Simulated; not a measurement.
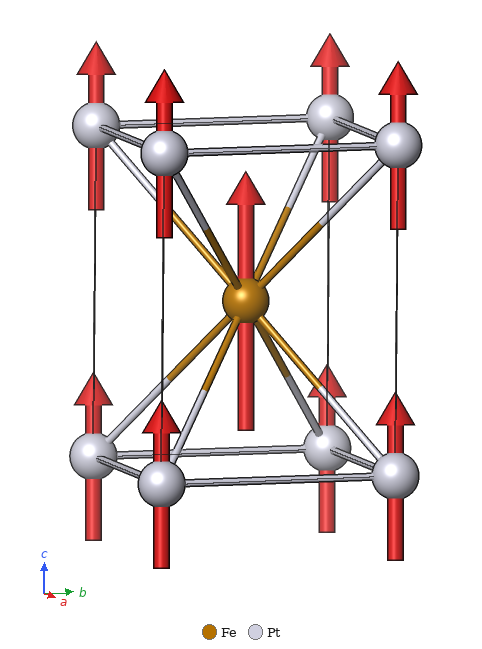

Ball-and-stick drawing of the structure, looking slightly off an axis. The frame is the simulation cell; atoms at its boundary are shown with their periodic copies. Arrows are the site magnetic moments above 0.25 μB; longer means larger, and red and blue are up and down (without spin-orbit coupling the axis itself is arbitrary).

This is the state reached for FePt. Calculation details: DFT PBE, scalar-relativistic, plane waves, PAW; wavefunction cutoff 420 eV, k-points on a 12×12×10 grid, Gaussian smearing of 0.05 eV, collinear spins.

Read the magnetic state from the picture.

Ferromagnetic (within this cell). Site moments: 1 Fe +3.0 μB and 1 Pt +0.4 μB. The net spin moment of the whole cell is 3.3 μB.

Starting structure: a structure as deposited in the Crystallography Open Database. The cell was then strained or its atoms displaced on purpose. An electronic-structure calculation with the program was run on it.

Cost: the PBE single point behind this (2 atoms in its input) took 16 s on 4 threads of Arm Neoverse V1, with a peak memory of 0.69 GiB. The host was shared, and the program was a development build.
